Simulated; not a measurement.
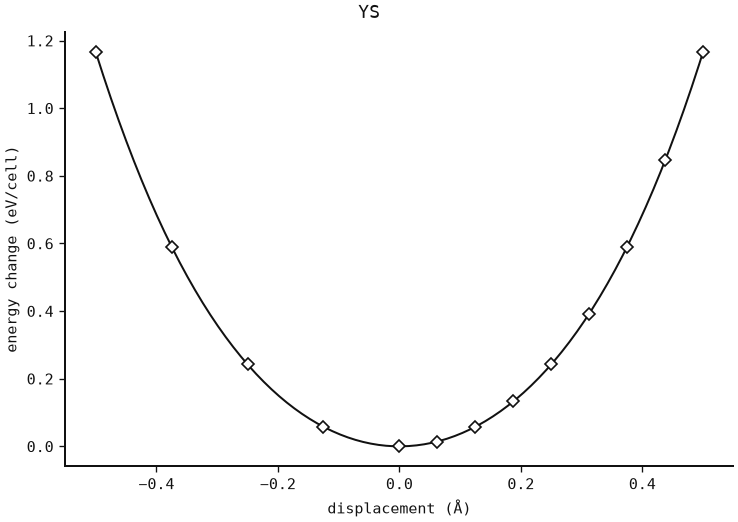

Plotted: energy change against displacement for YS, space group Fm-3m (No. 225).

The given structure:
```yaml
crystal:
  lattice:
    - [0.00000, 2.74365, 2.74365]
    - [2.74365, 0.00000, 2.74365]
    - [2.74365, 2.74365, 0.00000]
  atoms:
    - { symbol: Y, position: [0.50000, 0.50000, 0.50000] }
    - { symbol: S, position: [0.00000, 0.00000, 0.00000] }
```

Method: all atoms of one element of a crystal moved along a line, all else fixed, by plane-wave density functional theory with PAW datasets, free energies less that of the undisturbed cell, pressure positive in compression; scalar-relativistic. Level: PBEsol, no spin polarisation.

| setting | value |
| --- | --- |
| wave cutoff | 420 eV |
| k mesh | 16×16×16 |
| occupations | Gaussian |
| smearing width | 0.15 eV |
| k shift | (0, 0, 0) (mesh steps) |
| start | as given |
| moved element | S |
| direction | (0, 0, −1) (Cartesian unit vector) |

The points at displacement −0.375, −0.125, 0.25 and 0.5 follow from computed ones by symmetry.

From this curve and the settings, what does the calculation give for the force along the direction (sum over moved atoms) and pressure at the same points?

The force along the direction (sum over moved atoms) falls from 5.7 eV/Å at displacement −0.5000 Å to −5.7 eV/Å at 0.5000 Å, and changes sign near 0.00 Å. The pressure goes from 11.3 GPa at displacement −0.5000 Å to 11.3 GPa at 0.5000 Å, not monotonically, with a low of −1.5 GPa at 0.0000 Å, and changes sign near −0.17 Å and 0.18 Å.

| displacement (Å) | force along the direction (sum over moved atoms) (eV/Å) | pressure (GPa) |
| --- | --- | --- |
| −0.5000 | 5.7 | 11.3 |
| −0.3750 | 3.6 | 5.3 |
| −0.2500 | 2.1 | 1.4 |
| −0.1250 | 0.9 | −0.8 |
| 0.0000 | 0.0 | −1.5 |
| 0.0625 | −0.5 | −1.3 |
| 0.1250 | −0.9 | −0.8 |
| 0.1875 | −1.5 | 0.1 |
| 0.2500 | −2.1 | 1.4 |
| 0.3125 | −2.8 | 3.1 |
| 0.3750 | −3.6 | 5.3 |
| 0.4375 | −4.6 | 8.0 |
| 0.5000 | −5.7 | 11.3 |

Limits of the calculation: no spin polarisation, a magnetic state may lie lower; reference crystal is not relaxed.

Time and hardware: 9 of the runs behind this (PBEsol single point; inputs of 2 atoms) needed 5 to 21 s of wall time each (median 18 s), on one thread of Arm Neoverse V1. Launch command: `dft run input.yaml --threads 1 --pin off --max-ram 2560MiB --backend cpu --events-out ev --progress --plain --runs-dir out`. The hosts were shared, so the times are rough. The program was a development build.
